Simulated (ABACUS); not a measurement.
This input was run:

INPUT:
```
INPUT_PARAMETERS
suffix              Nd2O3
calculation         nscf
basis_type          pw
pseudo_dir          ./
symmetry            -1
dft_functional      pbesol
ecutwfc             84.0
pseudo_rcut         10
nspin               1
nbands              30
ks_solver           dav
smearing_method     fd
smearing_sigma      0.00367493
scf_thr             1e-08
scf_nmax            100
mixing_type         broyden
mixing_beta         0.7
init_chg            file
pw_diag_thr         1e-07
out_band            1
kpar                4
```

STRU:
```
ATOMIC_SPECIES
Nd 144.2420 Nd.upf
O 15.9990 O.upf

LATTICE_CONSTANT
1.8897261246

LATTICE_VECTORS
3.8471623259 0.0000000000 0.0000000000
-1.9235811630 3.3317403067 0.0000000000
0.0000000000 0.0000000000 6.0204154300

ATOMIC_POSITIONS
Cartesian

Nd
0.0
2
-0.0000000002 2.2211602046 1.4922205297 1 1 1
1.9235811631 1.1105801021 4.5281949003 1 1 1

O
0.0
3
0.0000000000 0.0000000000 0.0000000000 1 1 1
-0.0000000002 2.2211602046 3.8841483168 1 1 1
1.9235811631 1.1105801021 2.1362671132 1 1 1
```

KPT:
```
K_POINTS
12
Line
0.00000000 0.00000000 0.00000000 6 // G
0.50000000 0.00000000 0.00000000 6 // M
0.33333333 0.33333333 0.00000000 6 // K
0.00000000 0.00000000 0.00000000 6 // G
0.00000000 0.00000000 0.50000000 6 // A
0.50000000 0.00000000 0.50000000 6 // L
0.33333333 0.33333333 0.50000000 6 // H
0.00000000 0.00000000 0.50000000 1 // A
0.50000000 0.00000000 0.50000000 6 // L
0.50000000 0.00000000 0.00000000 1 // M
0.33333333 0.33333333 0.00000000 6 // K
0.33333333 0.33333333 0.50000000 1 // H
```

System: Nd2O3, space group P-3m1 (No. 164), 5 atoms in the cell.

Method: PBEsol, PseudoDojo NC SR 0.4.1 PBE standard, lanthanides 3+ (f in core), no spin polarisation, no spin-orbit coupling, 1143 eV cutoff, Fermi-Dirac smearing of 0.05 eV (ABACUS 3.10.1).

What will the band structure look like? The path is Γ–M–K–Γ–A–L–H–A|L–M|K–H.

A wide-gap semiconductor or insulator. The gap along this path is 3.73 eV and indirect, from the valence-band top at Γ to the conduction-band bottom at K; the smallest direct gap is 4.10 eV, at K. The top valence level at Γ is a single band, not degenerate (spin aside). The top valence band spans 0.5 eV and the lowest conduction band 1.5 eV. The direct gaps are 4.92 eV at H, 5.50 eV at A and 5.25 eV at L.

The density is read from an earlier self-consistent run, whose mesh may be coarse. The potentials were made for another functional. The 4f electrons are frozen in the core as for a trivalent ion, so they carry no moment and show no levels. Spin-orbit coupling is left out, which matters for Nd. LDA, GGA and most meta-GGA functionals understate gaps. The cell is a database's computed one.

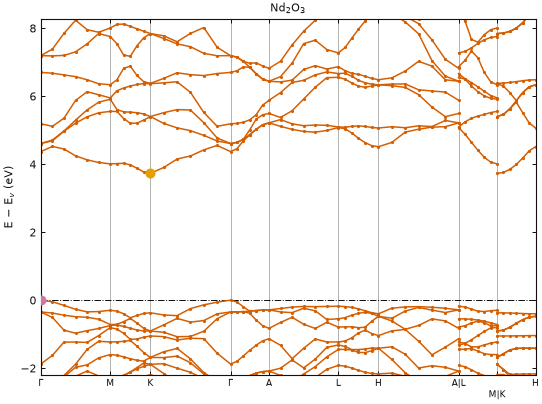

Band structure. Energies are counted from the top of the valence band. The path has few k points, so lines between them are rough.

A run of the ABACUS calculation behind this (5 atoms in its input, one SCF iteration) needed 12 s of wall time on 4 MPI ranks of Intel Xeon 6975P-C (Granite Rapids). Command: `OMP_NUM_THREADS=1 mpirun -np 4 abacus > log`. The host was shared, so the time is rough.
